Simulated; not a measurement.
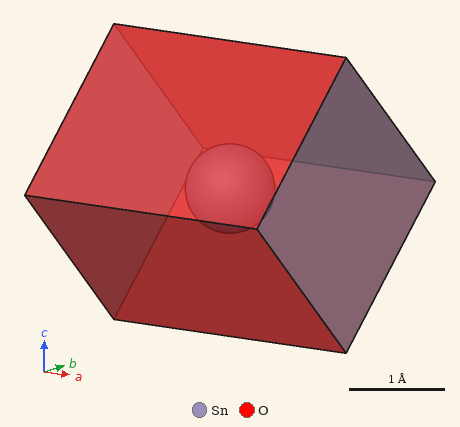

The polyhedron is the computed Voronoi (Dirichlet) cell of the central atom: each face lies in the plane that bisects the line to a neighbour. Central atom: Sn2 (1c) in Sn3O4; faces take the colour of the neighbour behind them. Origin: the geometry relaxed with DFT PBE+D3(BJ), scalar-relativistic, plane waves, PAW.

Sn3O4, space group Pmmm (No. 47), a = 3.035 Å, b = 5.808 Å, c = 7.128 Å, α = 90.00°, β = 90.00°, γ = 90.00°

```csv
site,Wyckoff,x,y,z
Sn1,2t,0.5000,0.5000,0.7994
Sn2,1c,0.0000,0.0000,0.5000
O,4u,0.0000,0.2727,0.7208
```

### How many faces does the cell have, and of which kinds?

6 faces, index ⟨0,6,0,0⟩: topologically a cube (six four-edged faces).

### What is the volume of this Voronoi cell?

15.1 Å³, against a mean of 18.0 Å³ per atom in this structure.

Run time: the PBE+D3(BJ) cell relaxation behind this (14 atoms in its input) took 5.6 min on 4 threads of Arm Neoverse V1, with a peak memory of 1.5 GiB. The host was shared with other jobs. The program was a development build.
